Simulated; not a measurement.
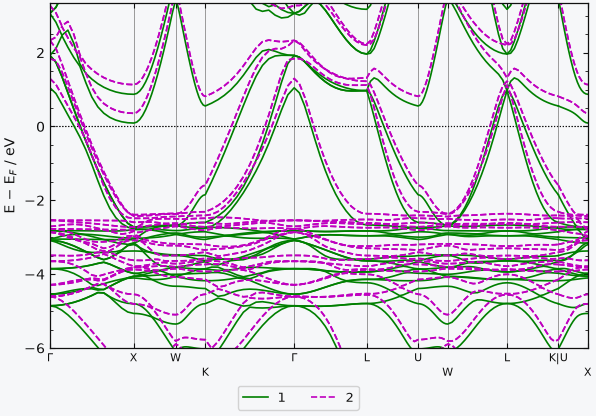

Band structures of Cu3Sn, space group Fm-3m, 4 atoms in the primitive cell (cubic a = 6.166 Å), by two methods on the same cell. Each is counted from its own Fermi level.

Which curve is which? The methods: PBEsol, PBEsol+SOC.

1 is PBEsol; 2 is PBEsol+SOC. PBEsol gives a metal and PBEsol+SOC gives a metal. Spin-orbit coupling splits levels that are degenerate without it.

Settings. PBEsol: built-in PAW, no spin polarisation, no spin-orbit coupling, 4×4×4 k mesh, 420 eV cutoff, Fermi-Dirac smearing of 0.05 eV. PBEsol+SOC: built-in PAW, spin-orbit coupling, no magnetisation, 8×8×8 k mesh, 420 eV cutoff, Fermi-Dirac smearing of 0.05 eV.

Bands are joined in order of energy. The cell is at −6 GPa in PBEsol+SOC and −7 GPa in PBEsol. The PAW data sets were made with another functional. The cell comes from a database of computed structures, and whether it is the stable form of this composition wasn't checked. PBEsol: the k mesh is coarse, so the values aren't converged.

Wall times with 4 atoms in the input: PBEsol band structure, 3.9 s; PBEsol band structure with spin-orbit coupling, 98 s. They ran on 2 threads of Arm Neoverse V2. The times give a sense of scale, and aren't a controlled comparison. The hosts were shared with other jobs. The program was a development build.
